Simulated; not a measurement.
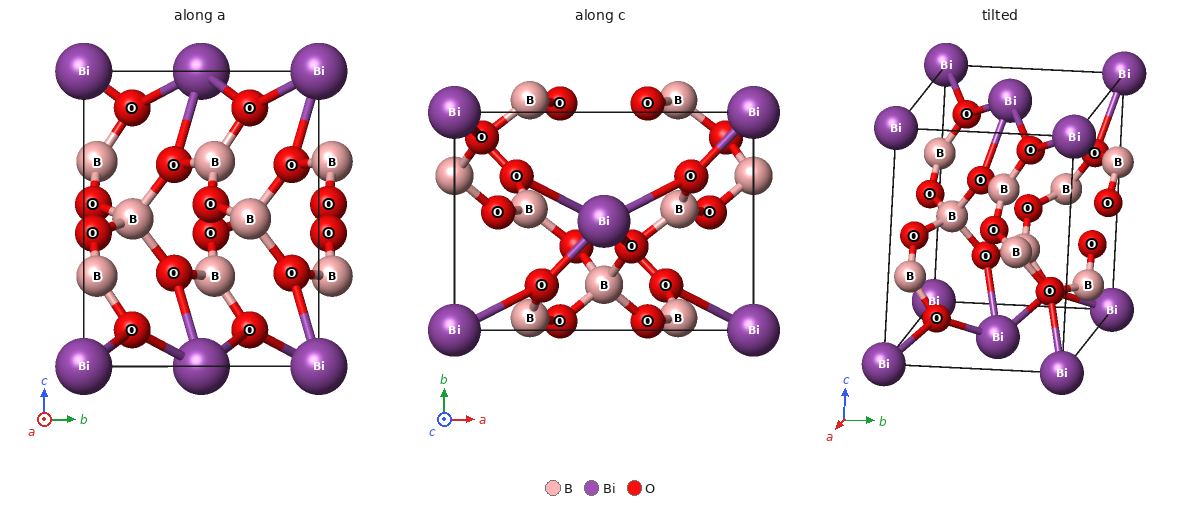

The structure above is drawn in ball-and-stick style and viewed along the a axis, along the c axis and slightly off an axis. The parallelepiped is the conventional unit cell.

- The stoichiometry is BiB$_{3}$O$_{6}$.
- It belongs to space group C2 (No. 5) and has a base-centred monoclinic lattice.
- In the cell are 2 Bi, 6 B, 12 O, which makes 2 formula units.
- The Bi atoms are each bonded to six O. B takes two kinds of site: 2b with four O in a tetrahedral arrangement; 4c with three O in a distorted trigonal planar arrangement. O takes three kinds of site: 4c with two B in a bent arrangement; 4c with two Bi and one B; 4c with two B and one Bi.
- The bonds build a three-dimensional framework.

The picture shows a structure as deposited in the Crystallography Open Database, scaled to 99.3 % of the listed volume; the geometry isn't optimised. The program was used for an electronic-structure calculation on it.

At this level of theory the cell isn't at rest (compressed, at 8 GPa and force components up to 1.1 eV/Å), so its distances can differ from those at equilibrium, the more so the softer the solid.

The run behind this (10 atoms in its input) took 2 min of wall time on one thread (processor not recorded). Launch command: `dft run input.yaml --threads 1 --pin off --max-ram 2560MiB --backend cpu --events-out ev --progress --plain --runs-dir out`. The program was a development build.
